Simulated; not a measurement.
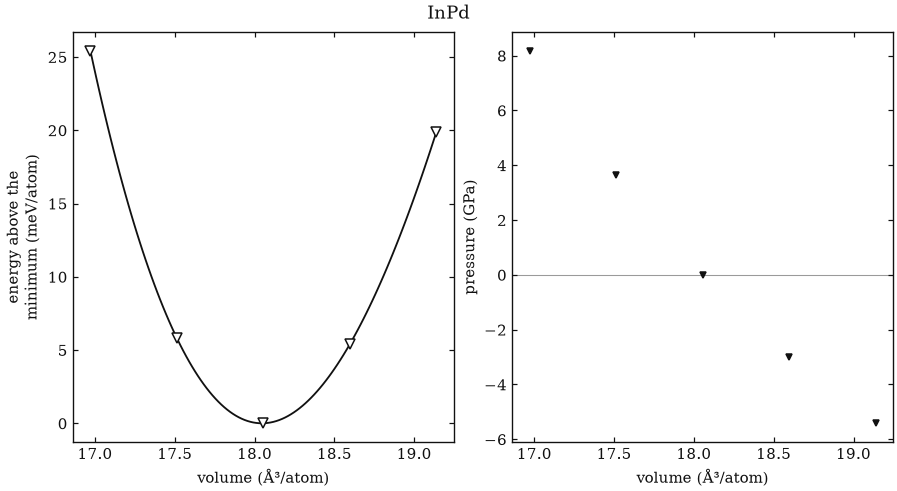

Calculation: third-order Birch-Murnaghan fit to density functional energies at scaled volumes of the given relaxed cell, shape and atoms relaxed at each volume (as far as symmetry leaves them free); energies count from the fitted minimum; plane waves with PAW datasets, Γ-centred k mesh. Level: PBE, no spin polarisation.

| setting | value |
| --- | --- |
| wave cutoff | 420 eV |
| k mesh | 14×14×14 |
| occupations | Gaussian |
| smearing width | 0.1 eV |

Cell as given: a = 3.305 Å, b = 3.305 Å, c = 3.305 Å, α = 90.00°, β = 90.00°, γ = 90.00°; 2 atoms.

Energy above the minimum and pressure against volume for InPd, space group Pm-3m (No. 221).

A third-order Birch–Murnaghan fit gives V0 = 18.05 Å³/atom, B0 = 110 GPa and B′ = 6.0. The energy above the minimum is 25.4 meV/atom at volume 16.971 Å³/atom and 19.9 meV/atom at 19.138 Å³/atom; the lowest computed point is at volume 18.055 Å³/atom (0.0 meV/atom), and no other minimum shows. The pressure falls from 8.18 GPa at volume 16.971 Å³/atom to −5.42 GPa at 19.138 Å³/atom, and changes sign near 18.05 Å³/atom. The solid is metallic at every point.

Input of one of the runs behind the figure:
```
crystal:
  lattice:
    - [3.3379911054, 0.0, 0.0]
    - [0.0, 3.3379911054, 0.0]
    - [0.0, 0.0, 3.3379911054]
  atoms:
    - { symbol: In, position: [0.0, 0.0, 0.0] }
    - { symbol: Pd, position: [0.5, 0.5, 0.5] }
basis:
  ecutwfc: 420
kpoints:
  mp_grid: { grid: [14, 14, 14] }
hamiltonian:
  xc: pbe
scf:
  occupations: { method: gaussian, width: 0.1 }
output:
  forces: true
  stress: true
  eigenvalues: true
```

Wall-clock times with 2 atoms in the input, where recorded: PBE single point (4 runs), 1.9 to 2.1 s each on one thread of Intel Xeon 6975P-C (Granite Rapids); PBE cell relaxation, 12 s on 2 threads of Arm Neoverse V2. Launch command of the longest: `dft run input.yaml --threads 2 --pin off --max-ram 5120MiB --backend cpu --events-out ev --progress --plain --runs-dir out`. This isn't a like-for-like benchmark. The hosts were shared, and the program was a development build.
